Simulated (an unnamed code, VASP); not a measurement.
**BAs in two plane-wave programs**

One calculation is typed for both programs; each brings its own data sets and cutoff. How far apart do they land? The cell is taken from a series of runs on this material, whose earlier steps may have relaxed or scaled it; both programs get it as it stands.

Main program and level: unnamed code; plane waves, with VASP 6.6.1 beside it; single point at PBE.

### 1. Starting point

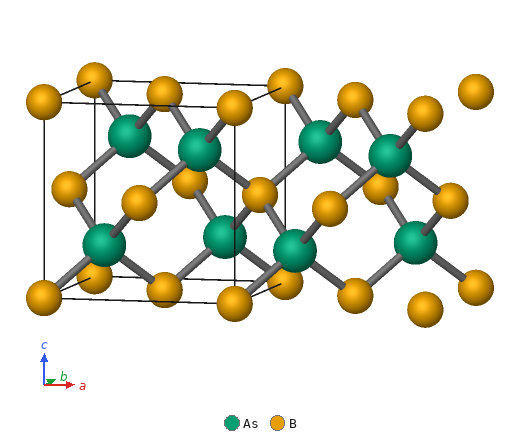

The starting structure, seen slightly off an axis (arsenic teal, boron orange). 2×1×1 cells are drawn. This picture shows the conventional cell, with its axes. Bonds to atoms that aren't drawn are left out. Some periodic images of atoms are drawn too.

### 2. The unnamed code: single point, PBE

The unnamed code runs on its default PAW (the set named soft_2) files.

With cell and atoms fixed, the geometry can't cause a difference; cores, projectors, grids and the points listed under the comparison can.

Input file input.yaml:

```yaml
crystal:
  lattice:
    - [0.0, 2.3885, 2.3885]
    - [2.3885, 0.0, 2.3885]
    - [2.3885, 2.3885, 0.0]
  atoms:
    - { symbol: As, position: [0.75, 0.75, 0.75] }
    - { symbol: B, position: [0.0, 0.0, 0.0] }
kpoints:
  mp_grid: { grid: [8, 8, 8] }
scf:
  occupations: { method: fermi_dirac, width: 0.02 }
hamiltonian:
  xc: pbe
output:
  forces: true
  stress: true
  efg: { quadrupole_moments_barn: { As: 0.311, B: 0.04059 } }
```

Launch:

```console
$ dft run input.yaml --threads 2 --pin off --max-ram 4096MiB --backend cpu --events-out ev --progress --plain --runs-dir out
```

Numbers of over 12 decimals in the logs are rounded to 6 here.

Output:

```text
Engine: dft, aarch64-unknown-linux-gnu
Pseudopotentials: kind: paw
Pseudopotential: As, paw, valence charge 15, recommended cutoff 420 eV (normal), As.paw
Pseudopotential: B, paw, valence charge 3, recommended cutoff 420 eV (normal), B.paw
Functional definition: PBE
  parameter kappa = 0.804
  parameter beta = 0.066725
  exchange = pbe_x(kappa = kappa, mu = beta*pi^2/3)
  correlation = pbe_c(beta = beta)
Crystal: 2 atoms, lattice volume = 27.252 Å³
Basis set: ecut = 420 eV, 531 PW (Γ), exchange–correlation on 48×48×48 points (8 copies of the dense FFT grid, shifted against one another)
Bands: 13, of which v1, the nominal top of the filled ones, is band 9 counted from 1 (8 counted from 0)
Symmetry: 24 space group operations
Space group: F-43m (ITA 216), of the structure as read, at distance tolerance 3.0e-5 Å
k-points: 29 of 512 (time reversal used)
Non-local potential: As, projectors of the file, l = 0: 2, l = 1: 2, l = 2: 3, l = 3: 1
Non-local potential: B, projectors of the file, l = 0: 2, l = 1: 2, l = 2: 1
PAW form: soft (Blöchl's): semilocal exchange-correlation on the pseudo side does not see the compensation charge
PAW one-centre angular grid: As, 590 points (default); XC on 64 Gauss nodes
PAW one-centre angular grid: B, 110 points (default); XC on 64 Gauss nodes
Initial density: superposition of atomic densities (neutral atoms: chi_scale 0, normalization atom), corrected by the library's trained network
Initial wavefunctions: pseudopotential atomic-orbital guess
Functional: x = pbe(κ = 0.804, μ = 0.219515), c = pbe(β = 0.066725)
SCF iter   1: F=—  HF=-5012.097911 eV  |F-HF|=—  |Δ(HF+E_count)|=         —  Δρ=7.91e-4  dr2=9.77e-5  ethr=1.77e-3  ⟨swp⟩=5.9  Hψ=2076  notcnv=0
preconditioner: auto → none  [insulator: Δε(μ)=1.198 eV  Ē_g=12.415 eV  σ=0.020 eV  W_gap=1.00  n_scr=8 (ndim 8)  ℏωp=20.1 eV  f_vac=0.001  D(μ)=0.00/eV (n_scr^D=0)  ε∞_Penn≈3.6]
SCF iter   2: F=—  HF=-5012.098048 eV  |F-HF|=—  |Δ(HF+E_count)|=   1.37e-4  Δρ=4.50e-4  dr2=3.17e-5  ethr=5.43e-7  ⟨swp⟩=2.9  Hψ=1018  notcnv=0
SCF iter   3: F=—  HF=-5012.098073 eV  |F-HF|=—  |Δ(HF+E_count)|=   2.56e-5  Δρ=2.42e-4  dr2=5.74e-6  ethr=1.76e-7  ⟨swp⟩=2.1  Hψ=613  notcnv=0
SCF iter   4: F=—  HF=-5012.098094 eV  |F-HF|=—  |Δ(HF+E_count)|=   2.10e-5  Δρ=5.12e-5  dr2=5.90e-7  ethr=3.19e-8  ⟨swp⟩=2.3  Hψ=533  notcnv=0
iter 5 did not close the SCF: its close was put off for the readings that it lacked (scf_convergence_deferred on its scf_iter line)
SCF iter   5: F=-5012.098095 eV  HF=-5012.098095 eV  |F-HF|=6.19e-8  |Δ(HF+E_count)|=   5.23e-7  Δρ=2.01e-5  dr2=9.75e-8  ethr=3.28e-9  ⟨swp⟩=2.9  Hψ=633  notcnv=0
SCF iter   6: F=-5012.098095 eV  HF=-5012.098095 eV  |F-HF|=7.49e-9  |Δ(HF+E_count)|=   7.97e-9  Δρ=5.07e-6  dr2=4.78e-9  ethr=5.42e-10  ⟨swp⟩=2.4  Hψ=1282  notcnv=0
SCF 1 converged in 6 iterations: F = -5012.098095 eV  dr2 = 4.78e-9
  greatest PAW one-centre occupation: 0.999 electrons in one spin orbital (limit 2), on the As atom at site 0 (counted from 0), in its partial waves of l = 2
SCF converged after 6 iterations
Free energy (F): -5012.098095 eV
Harris-Foulkes:  -5012.098095 eV  (|F-HF|=7.49e-9)
Internal energy: -5012.098095 eV  (E = F + TS)
E sigma→0 (E₀):  -5012.098095 eV
Fermi energy:    11.718356 eV
--- Per-component energies (eV) ---
  E_band       = -210.270473
  E_kinetic    = 152.093850
  E_local      = -1693.940864  (includes V_loc(G=0)·N_el)
  E_nonlocal   = -657.797056
  E_hartree    = 940.052636
  E_xc         = -111.431784
  E_vxc        = -117.663803  (∫ρ·V_xc dr)
  E_paw        = -1915.299886  (= ΣΔE_a)
  E_vpaw       = 226.934954  (= ΣTr[D̂ρ^β])
  E_aug_tail   = 0.000007  (compensation charges beyond the density's cutoff)
  E_ewald      = -1725.774997
  E_smearing   = -0.000000  (= −TS)
  E_closure    = 0.000000  (closes the sum)
  Σ components = -5012.098095   (vs F -5012.098095, Δ=0.00e0)
--- Forces (eV/Å), atoms counted from 1 ---
  atom   1  As     0.00000000     0.00000000     0.00000000
  atom   2  B     -0.00000000    -0.00000000     0.00000000
  max |Σ_I F_I| component: 4.44e-16 eV/Å
--- Stress (GPa, compression-positive) ---
        2.769192      -0.000000      -0.000000
        0.000000       2.769192       0.000000
       -0.000000       0.000000       2.769192
  P = ⅓ Tr σ = 2.7692 GPa (27.692 kbar)
--- PAW observables at the nuclei: V_zz in 10²¹ V/m², potentials from the cell's mean, atoms counted from 1 ---
  atom   1  As V_zz =    +0.000000   η = 0.0000   by run symmetry: forbidden   C_q = +0.0000 MHz
            electrostatic potential = -4516.291858 V   contact ρ = none
  atom   2  B  V_zz =    -0.000000   η = 0.0000   by run symmetry: forbidden   C_q = -0.0000 MHz
            electrostatic potential = -326.801806 V   contact ρ = none
```

It took 2.1 s on 2 threads of Arm Neoverse N1, shared host; peak memory 0.3 GiB.

The run ends at a pressure of 2.77 GPa.

### 3. VASP: single point, PBE

The same cell, functional, mesh and smearing now go to VASP, with its own data sets and cutoff.

Lines of VASP's logs that name or quote its potential files are left out.

Input file INCAR:

```
SYSTEM = BAs
PREC = Accurate
ENCUT = 420
EDIFF = 1E-06
NELM = 100
ISMEAR = -1
SIGMA = 0.02
LREAL = .FALSE.
ALGO = Normal
GGA = PE
NBANDS = 10
LORBIT = 11
LWAVE = .FALSE.
LCHARG = .FALSE.
KPAR = 2
ISIF = 2
```

Input file POSCAR:

```
BAs
1.0
    0.0000000000      2.3885000000      2.3885000000
    2.3885000000      0.0000000000      2.3885000000
    2.3885000000      2.3885000000      0.0000000000
As B
1 1
Direct
    0.7500000000      0.7500000000      0.7500000000
    0.0000000000      0.0000000000      0.0000000000
```

Input file KPOINTS:

```
Automatic mesh
0
Gamma
8 8 8
0 0 0
```

The projector-augmented-wave data sets are As and B (PBE family, release 64).

Launch:

```console
$ mpirun -np 2 vasp_std
```

Output:

```text
[banner, memory and clock lines left out]
running    2 mpi-ranks, on    1 nodes
 distrk:  each k-point on    1 cores,    2 groups
 distr:  one band on    1 cores,    1 groups

 POSCAR found type information on POSCAR AsB
 POSCAR found :  2 types and       2 ions
 LDA part: xc-table for (Slater+PW92), standard interpolation
 POSCAR, INCAR and KPOINTS ok, starting setup
 FFT: planning ... GRIDC
 FFT: planning ... GRID_SOFT
 FFT: planning ... GRID
 WAVECAR not read
 entering main loop
       N       E                     dE             d eps       ncg     rms          rms(c)
DAV:   1     0.856701261528E+01    0.85670E+01   -0.34353E+03   580   0.598E+02
DAV:   2    -0.115391309161E+02   -0.20106E+02   -0.19505E+02   780   0.965E+01
DAV:   3    -0.120423721442E+02   -0.50324E+00   -0.50269E+00   696   0.152E+01
DAV:   4    -0.120435311736E+02   -0.11590E-02   -0.11589E-02   708   0.844E-01
DAV:   5    -0.120435331325E+02   -0.19590E-05   -0.19589E-05   716   0.345E-02    0.493E+00
DAV:   6    -0.114661728931E+02    0.57736E+00   -0.16446E+00   618   0.559E+00    0.240E+00
DAV:   7    -0.114069533067E+02    0.59220E-01   -0.19504E-01   690   0.232E+00    0.978E-01
DAV:   8    -0.114001875639E+02    0.67657E-02   -0.20961E-02   646   0.861E-01    0.101E-01
DAV:   9    -0.114004879907E+02   -0.30043E-03   -0.70987E-04   678   0.168E-01    0.591E-02
DAV:  10    -0.114006544158E+02   -0.16643E-03   -0.22072E-04   636   0.956E-02    0.135E-02
DAV:  11    -0.114006598723E+02   -0.54564E-05   -0.58159E-06   706   0.172E-02    0.114E-02
DAV:  12    -0.114006597853E+02    0.86939E-07   -0.28062E-06   632   0.969E-03
   1 F= -.11400660E+02 E0= -.11400660E+02  d E =-.656413E-12
```

From OUTCAR (step 3):

```text
ion  position               nearest neighbor table
   1  0.750  0.750  0.750-   2 2.07   2 2.07   2 2.07   2 2.07
   2  0.000  0.000  0.000-   1 2.07   1 2.07   1 2.07   1 2.07

  LATTYP: Found a face centered cubic cell.
 ALAT       =     4.7770000000

 Subroutine GETGRP returns: Found 24 space group operations
 (whereof 24 operations were pure point group operations)

The static configuration has the point symmetry T_d .

 Found     29 irreducible k-points:

   k-points           NKPTS =     29   k-points in BZ     NKDIM =     29   number of bands    NBANDS=     10

   dimension x,y,z NGX =    24 NGY =   24 NGZ =   24
   dimension x,y,z NGXF=    48 NGYF=   48 NGZF=   48

   ENCUT  =  420.0 eV  30.87 Ry    5.56 a.u.   5.64  5.64  5.64*2*pi/ulx,y,z

   NELECT =       8.0000    total number of electrons

 k-points in reciprocal lattice and weights: Automatic mesh
   0.00000000  0.00000000  0.00000000       0.002
   0.12500000  0.00000000  0.00000000       0.016
   0.25000000  0.00000000  0.00000000       0.016
   0.37500000  0.00000000  0.00000000       0.016
   0.50000000  0.00000000  0.00000000       0.008
   0.12500000  0.12500000  0.00000000       0.012
   0.25000000  0.12500000  0.00000000       0.047
   0.37500000  0.12500000  0.00000000       0.047
   0.50000000  0.12500000  0.00000000       0.047
[...]
-0.37500000  0.50000000  0.12500000       0.023
  -0.25000000  0.50000000  0.25000000       0.012

 average (electrostatic) potential at core
       1 -48.7692       2 -26.7842

 E-fermi :   6.5871

 k-point     1 :       0.0000    0.0000    0.0000
  band No.  band energies     occupation
      1      -9.2746      2.00000
      2       6.1298      2.00000
      3       6.1298      2.00000
      4       6.1298      2.00000
      5       9.3998      0.00000
      6       9.3998      0.00000
      7       9.3998      0.00000
      8      10.8139      0.00000
      9      15.7103      0.00000
    ...

 k-point     2 :       0.1250    0.0000    0.0000
  band No.  band energies     occupation
      1      -9.0186      2.00000
      2       4.1634      2.00000
      3       5.6908      2.00000
      4       5.6908      2.00000
      5       9.5197      0.00000
      6       9.9772      0.00000
      7       9.9772      0.00000
      8      12.0865      0.00000
      9      16.6586      0.00000
    ...

 k-point     3 :       0.2500    0.0000    0.0000
  band No.  band energies     occupation
      1      -8.2731      2.00000
      2       1.1885      2.00000
      3       4.9795      2.00000
      4       4.9795      2.00000
      5       9.1918      0.00000
      6      10.7758      0.00000
      7      10.7758      0.00000
      8      14.0255      0.00000
      9      17.3556      0.00000
    ...

  Total        0.5908714      0.5908714      0.5908714      0.0000000      0.0000000      0.0000000
  in kB       34.7374399     34.7374399     34.7374399      0.0000000      0.0000000      0.0000000
  external PRESSURE =      34.7374399 kB  Pullay stress =       0.0000000 kB

  energy-cutoff  :      420.00
  volume of cell :       27.25
      direct lattice vectors                 reciprocal lattice vectors
     0.000000000  2.388500000  2.388500000    -0.209336404  0.209336404  0.209336404
     2.388500000  0.000000000  2.388500000     0.209336404 -0.209336404  0.209336404
     2.388500000  2.388500000  0.000000000     0.209336404  0.209336404 -0.209336404

 POSITION                                       TOTAL-FORCE (eV/Angst)
 -----------------------------------------------------------------------------------
      3.58275      3.58275      3.58275         0.000000      0.000000      0.000000
      0.00000      0.00000      0.00000        -0.000000     -0.000000     -0.000000
 -----------------------------------------------------------------------------------
    total drift:                               -0.000000     -0.000000     -0.000000

  FREE ENERGIE OF THE ION-ELECTRON SYSTEM (eV)
  ---------------------------------------------------
  free  energy   TOTEN  =       -11.4006597853 eV

  energy  without entropy=      -11.4006597853  energy(sigma->0) =      -11.40065979

 total charge
# of ion       s       p       d       tot
------------------------------------------
    1        1.172   1.663   0.088   2.924
    2        0.660   1.180   0.000   1.840
--------------------------------------------------
tot          1.832   2.843   0.088   4.763

[... 3 further parts left out ...]
```

The run ends at a pressure of 3.47 GPa.

### 4. Comparison

Known differences besides the PAW data sets themselves: the data sets hold 18 valence electrons in the unnamed code (default PAW (the set named soft_2) files) and 8 in VASP; VASP leaves aspherical gradient terms in its spheres out (LASPH is not set), the unnamed code keeps them. Total energies have different zeros and are not compared.

The two programs side by side:

```
              quantity  unnamed  VASP  difference
        pressure (GPa)    2.77   3.47       -0.70
gap on the k mesh (eV)   1.197  1.185      +0.012
```

### 5. Outcome

| Property | Result |
| --- | --- |
| difference in gap on the k mesh (single point, PBE) | 0.012 eV |
| difference in pressure (single point, PBE) | -0.70 GPa |

In words: The difference in pressure is -0.70 GPa (single point, PBE), within the 1 GPa picked in this series as the mark of a large difference. How closely two codes agree says nothing of how well the functional describes the real material.

[Lines on the potential files, build, host, timing and source positions are cut from VASP's logs without a mark.]

[Logs are printed without paths, hosts, clocks, repeated set-up lines and the standing remarks that a program may print on its own settings, such as how far it seeks lower states.]

[Hosts, paths, dates, database ids (printed as entryN), source tags and the programs' standing remarks are cut or masked in the printed files.]
